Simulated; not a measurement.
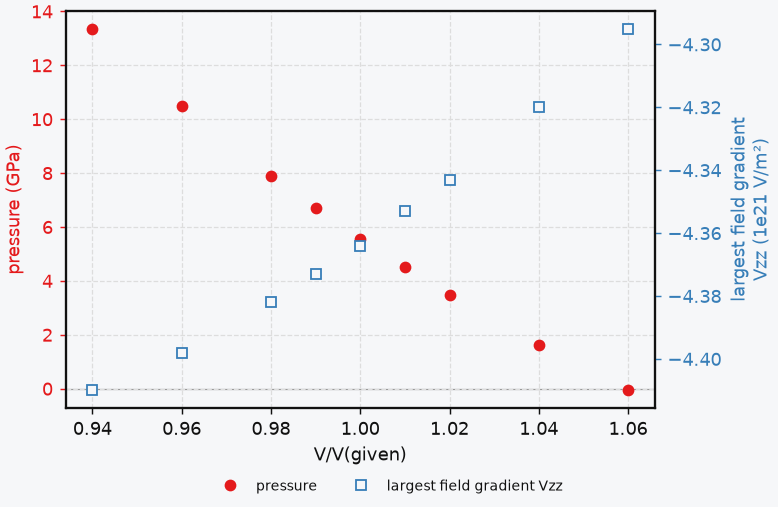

The figure shows the pressure and largest field gradient Vzz against V/V(given) for SnS₂, space group P-3m1 (No. 164).

Cell as given: a = 3.598 Å, b = 3.598 Å, c = 5.494 Å, α = 90.00°, β = 90.00°, γ = 120.00°; 3 atoms.

Calculation: periodic Kohn-Sham DFT of a crystal at fixed atoms, scaled to the stated factor times the given cell; pressure positive in compression. Level: PBEsol.

- method: frozen-core PAW
- relativity: scalar
- k mesh: 10×10×6
- occupations: Fermi–Dirac
- smearing width: 0.01 eV
- wave cutoff: 420 eV
- PAW set: soft_2

V(given) is 20.53 Å³/atom.

### What does the pressure do across the range?

It falls from 13.4 GPa at V/V(given) 0.94 to −0.1 GPa at 1.06.

### How does the largest field gradient Vzz vary with V/V(given)?

It rises from −4.410 1e21 V/m² at V/V(given) 0.94 to −4.295 1e21 V/m² at 1.06.

### What does the calculation give for the volume at zero pressure from a fit of the pressures?

21.8 Å³/atom.

Caveats: PAW files made with PBE; field gradient without spin-orbit coupling on heavy atoms; the atomic fractions, and in a volume scan the shape, are frozen while scaling, which makes layered, chain and framework solids too stiff.

Run times: 9 timed runs behind this (inputs of 3 atoms) needed 5 to 26 s of wall time each (median 5.6 s), on one thread of Arm Neoverse V2. Launch command: `dft run input.yaml --threads 1 --pin off --max-ram 6144MiB --backend cpu --events-out ev --progress --plain --runs-dir out`. The hosts were shared with other jobs. The program was a development build.
